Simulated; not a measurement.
## Geometry relaxation of Al₉N (part 3 of 3)

Al₉N (slab, 10 atoms in the cell); DFT PBEsol, scalar-relativistic, plane waves, PAW, no spin polarisation; cutoff 420 eV, 12×12×1 k-mesh, Gaussian smearing of 0.1 eV. The structure derives from a Materials Project entry. The input holds or restrains some coordinates. It belongs to a series of runs on one base structure; here: N over the place (2/4, 1/4) of the surface cell, its height relaxed.

Geometry of the input (Å; fractional positions):
```
2.8363  0.0000  0.0000
-1.4181  2.4563  0.0000
0.0000  0.0000  37.6443
Al 0.3333  0.6667  0.2258
Al 0.0000  0.0000  0.2877
Al 0.6667  0.3333  0.3496
Al 0.0000  0.0000  0.4115
Al 0.3333  0.6667  0.4729
Al 0.0000  0.0000  0.5343
Al 0.6667  0.3333  0.5966
Al 0.0000  0.0000  0.6584
Al 0.3333  0.6667  0.7209
N  0.8333  0.9167  0.7602
```

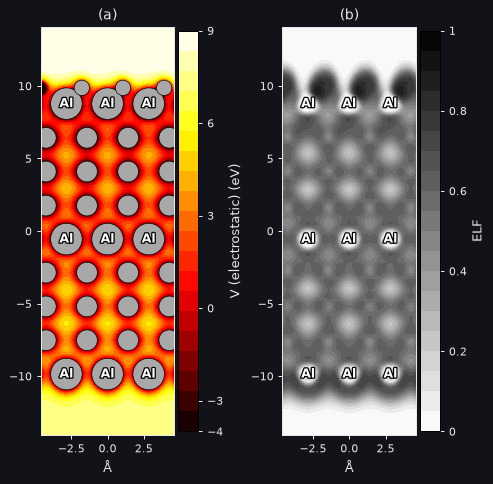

Figure 1. (a) electrostatic potential (local pseudopotential plus Hartree) felt by an electron; (b) electron localisation function on the (010) plane of the calculation cell, a cut from vacuum to vacuum. Grey discs, where drawn, cover atomic cores. The fields are those of the smooth PAW valence density.

Timing: the PBEsol relaxation behind this (10 atoms in its input) took 4.3 min (wall time) on one thread of Intel Xeon at 2.7 GHz, with a peak memory of 0.61 GiB. Launch command: `dft run input.yaml --threads 1 --pin off --max-ram 2560MiB --backend cpu --events-out ev --progress --plain --runs-dir out`. The host was shared with other jobs. The program was a development build.
